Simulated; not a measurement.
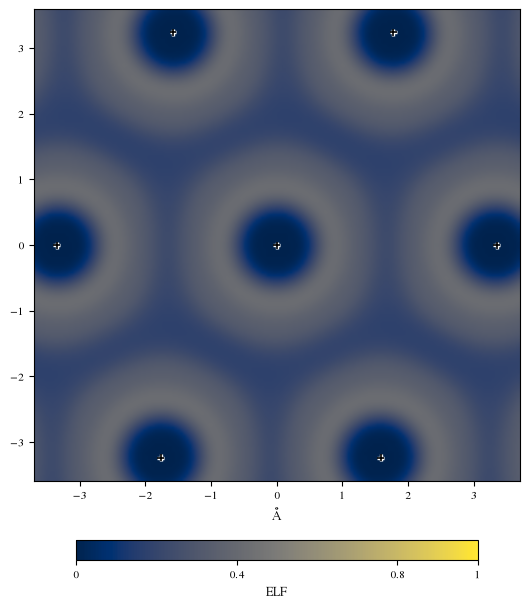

The electron localisation function on a plane through atoms (crosses mark nuclei in the plane).

These are results of an electronic-structure code, DFT PBE, scalar-relativistic, plane waves, PAW, not measurements.

Candidates:
A. Pb, a = 6.70 Å, b = 6.70 Å, c = 3.69 Å, α = 61.34°, β = 118.66°, γ = 120.00°. Space group C2/m; a cell that goes back to a database of computed crystals (as listed there, or changed since), not necessarily the ambient phase; computed pressure about 4 GPa in this cell.
B. Al$_{18}$As$_{18}$N (cell with a defect), a = 9.65 Å, b = 9.65 Å, c = 9.65 Å, α = 77.85°, β = 77.85°, γ = 77.85°. The program warned that a starting moment wasn't kept; spin-polarised.
C. AlAs, a = 4.04 Å, b = 4.04 Å, c = 6.64 Å, α = 90.00°, β = 90.00°, γ = 120.00°. Space group P6₃mc; a cell that goes back to a database of computed crystals (as listed there, or changed since), not necessarily the ambient phase.

Question: Which candidate gave the map?

Answer: Candidate A: Pb on the (100) plane of the calculation cell, which holds Pb. Pb–Pb (3.35 Å): the ELF is about 0.25 at the midpoint; no localised pair shows between them.

Wall time of the runs: PBE cell relaxation (2 runs, 4 atoms), 22 to 24 s each on 1 to 8 threads; PBE relaxation (37 atoms), 18 min on 4 threads. They ran on various Arm Neoverse and Intel Xeon processors. This isn't a like-for-like benchmark. The hosts were shared, so the times are rough. The program was a development build.
